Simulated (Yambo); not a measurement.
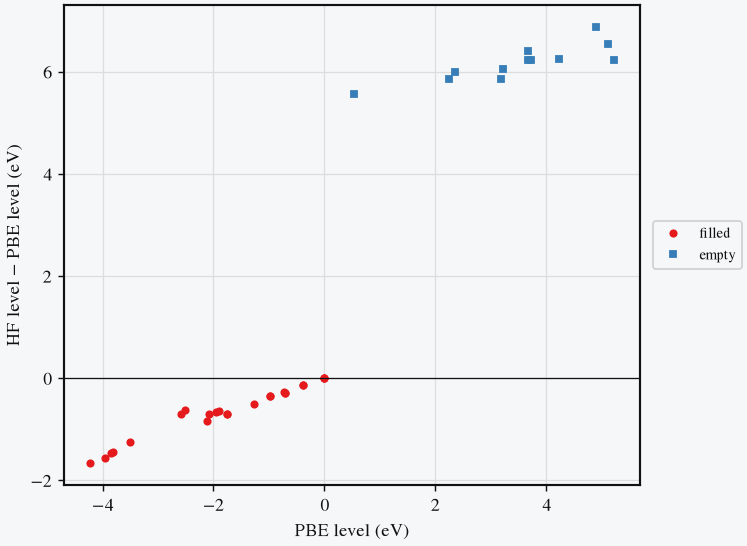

Change of each level from PBE to HF against its PBE energy, both sets counted from their own valence top.

System: zincblende CdSe, space group F-43m (No. 216), 2 atoms in the primitive cell; cubic a = 6.141 Å. Starting point: PBE, SG15 PBE 1.2, no spin polarisation, no spin-orbit coupling, 4×4×4 k mesh, 952 eV cutoff, fixed occupations (Yambo 5.3.0). Many-body step: HF with cutoff of exchange and Vxc 70 Ry.

Question: What does HF do to the gap?

Answer: Over the k points that were corrected, the smallest gap goes from 0.54 eV in PBE (direct at Γ) to 6.09 eV in HF (direct at Γ), a change of +5.55 eV (+1028 %).

Question: Is the valence band stretched or squeezed?

Answer: Down to 4.2 eV under the top, the filled levels drop by about 0.37 eV more for each eV of depth, so the valence band is stretched by about 37 %.

Question: Is the correction a rigid shift of the empty levels?

Answer: Counted from the valence top, the lowest empty level moves by +5.55 eV at Γ, +5.99 eV at L and +5.85 eV at X; over the 8 points that were corrected the shifts run from +5.55 to +6.54 eV: a spread of 0.99 eV on a mean of 6.06 eV, so one scissor shift doesn't describe this level. The top filled level also moves against the valence top, by −0.71 eV at W.

| k point | PBE direct gap (eV) | HF direct gap (eV) |
| --- | --- | --- |
| Γ | 0.54 | 6.09 |
| L | 3.06 | 9.35 |
| X | 4.95 | 11.51 |

Hartree-Fock has no screening and overstates gaps by far. The k mesh is coarse (spacing up to 0.44 Å⁻¹), so the values aren't converged. Spin-orbit coupling is left out, which matters for Se. The usual form of CdSe is wurtzite, though both occur.

The Yambo run behind this (2 atoms in its input) took 13 s of wall time on one thread of Arm Neoverse V1. The host was shared, so the time is rough. The ground-state run before it isn't counted.
